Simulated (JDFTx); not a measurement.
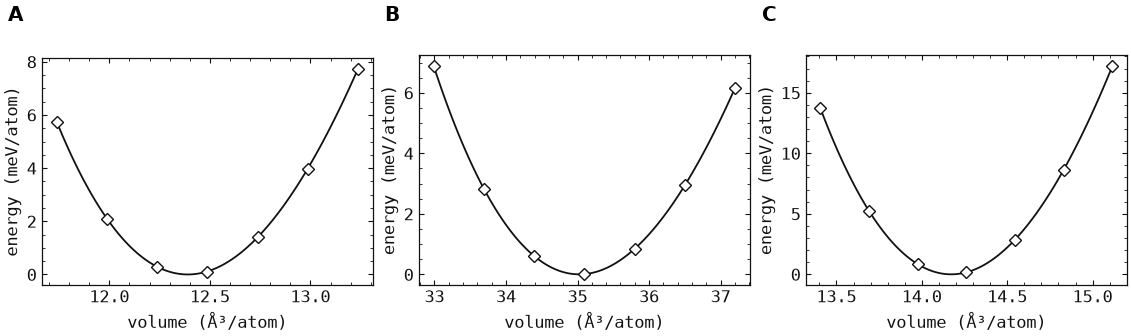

Each panel shows the energy against volume for one of these solids: BeS, F-43m (No. 216); NaF, Fm-3m (No. 225); RbCl, Fm-3m (No. 225).

Computed with JDFTx 1.7.0 (patched build): plane-wave DFT, no spin polarisation; energies at scaled volumes of the given cell, shape and fractions fixed, counted from the fit's minimum, third-order Birch-Murnaghan fit. Level: PBEsol.

### Which panel belongs to which solid?

A is NaF (energy from 0.11 meV/atom to 7.74 meV/atom, V0 12.39 Å³/atom, B0 48.5 GPa); B is RbCl (energy from 0.01 meV/atom to 6.89 meV/atom, V0 35.02 Å³/atom, B0 16.5 GPa); C is BeS (energy from 0.17 meV/atom to 17.22 meV/atom, V0 14.17 Å³/atom, B0 97.2 GPa).
